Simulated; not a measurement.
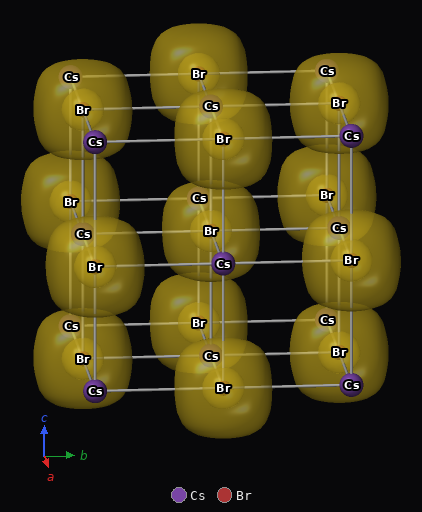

Figure 1: CsBr. Isosurface of the electron localisation function at 0.65 (yellow), seen at an oblique angle. Core shells and regions of very low density are left out. Sticks mark near contacts.

Space group Fm-3m; a cell that goes back to a database of computed crystals (as listed there, or changed since), not necessarily the ambient phase.

The calculation used Kohn-Sham DFT of a periodic cell, r2SCAN0 with D3(BJ), spin-orbit coupling, built-in PAW.

Core electrons are frozen (PAW), and the valence fields are smoothed inside the atomic spheres.

```
CELL_PARAMETERS angstrom
5.17749 2.98922 -4.22740
0.00000 5.97845 4.22740
5.17749 -2.98922 4.22740
ATOMIC_POSITIONS crystal
Cs 0.00000 0.00000 0.00000
Cs 0.00000 0.50000 0.50000
Cs 0.50000 0.50000 0.00000
Cs 0.50000 0.00000 0.50000
Br 0.00000 0.50000 0.00000
Br 0.00000 0.00000 0.50000
Br 0.50000 0.00000 0.00000
Br 0.50000 0.50000 0.50000
```

Q: Describe the localisation domains.

A: At this value the surface marks out four regions wrapped around Br (the valence shell of each), counted in one cell of 8 atoms. Regions shared between cells count once. Along the contacts the grid gives the following. Cs–Br (3.66 Å): the ELF is about 0.05 at the midpoint (a closed-shell, largely ionic contact).

Timing: the run behind this (2 atoms in its input) took 73 s of wall time on 2 threads of Arm Neoverse V1, with a peak memory of 1.2 GiB. Command: `dft run input.yaml --threads 2 --pin off --max-ram 5120MiB --backend cpu --events-out ev --progress --plain --runs-dir out`. The host was shared with other jobs. The program was a development build.
